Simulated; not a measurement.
Consider Al3Ni2.

Input file:

```
crystal:
  lattice:
    - [4.0031396383, 0.0, 0.0]
    - [-2.0015698192, 3.4668206217, 0.0]
    - [0.0, 0.0, 4.8594646093]
  atoms:
    - { symbol: Al, position: [0.0, 0.0, 0.0] }
    - { symbol: Al, position: [0.3333333333, 0.6666666667, 0.6313201869] }
    - { symbol: Al, position: [0.6666666667, 0.3333333333, 0.3522170942] }
    - { symbol: Ni, position: [0.3333333333, 0.6666666667, 0.1455709071] }
    - { symbol: Ni, position: [0.6666666667, 0.3333333333, 0.8544290929] }
basis:
  ecutwfc: 420
kpoints:
  mp_grid: { grid: [12, 12, 10] }
hamiltonian:
  xc: pbesol
scf:
  occupations: { method: gaussian, width: 0.15 }
output:
  forces: true
  stress: true
  eigenvalues: true
  write_density: true
  write_potential: true
  elf: true
  volumetric_format: npy
```

Launched as:

```sh
dft run input.yaml --threads 1 --pin off --max-ram 2560MiB --backend cpu --events-out ev --progress --plain --runs-dir out
```

Below, planes, directions and counts refer to the conventional cell (a = 4.00 Å, b = 4.00 Å, c = 4.86 Å, α = 90.00°, β = 90.00°, γ = 120.00°).

Space group P3m1; a structure from a database of computed crystals, not necessarily the ambient phase; changed on purpose from its base cell (atom 2 (Al) moved -0.080 A towards its neighbour atom 4 (Ni) at 2.419 A); not relaxed (largest force 0.9 eV/Å); computed without spin polarisation.

These are results of DFT PBEsol, scalar-relativistic, plane waves, PAW, not measurements.

Q: What will maps of the valence pseudo-density and electron localisation function show?

A: Al–Ni (2.44 Å): ρ is about 0.37 e/Å³ halfway; the ELF peaks at about 0.70 between the atoms.

Q: Does the calculation give a band gap?

A: It has no gap at the Fermi level at this level of theory.

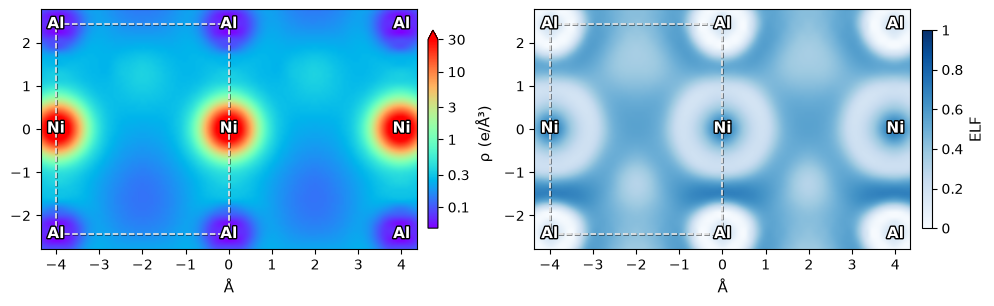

Computed valence pseudo-density and electron localisation function on the (100) plane of the conventional cell, in this order. 

Time and hardware: the PBEsol single point behind this (5 atoms in its input) took 33 s of wall time on one thread of Arm Neoverse V2, with a peak memory of 0.46 GiB. The host was shared, and the program was a development build.
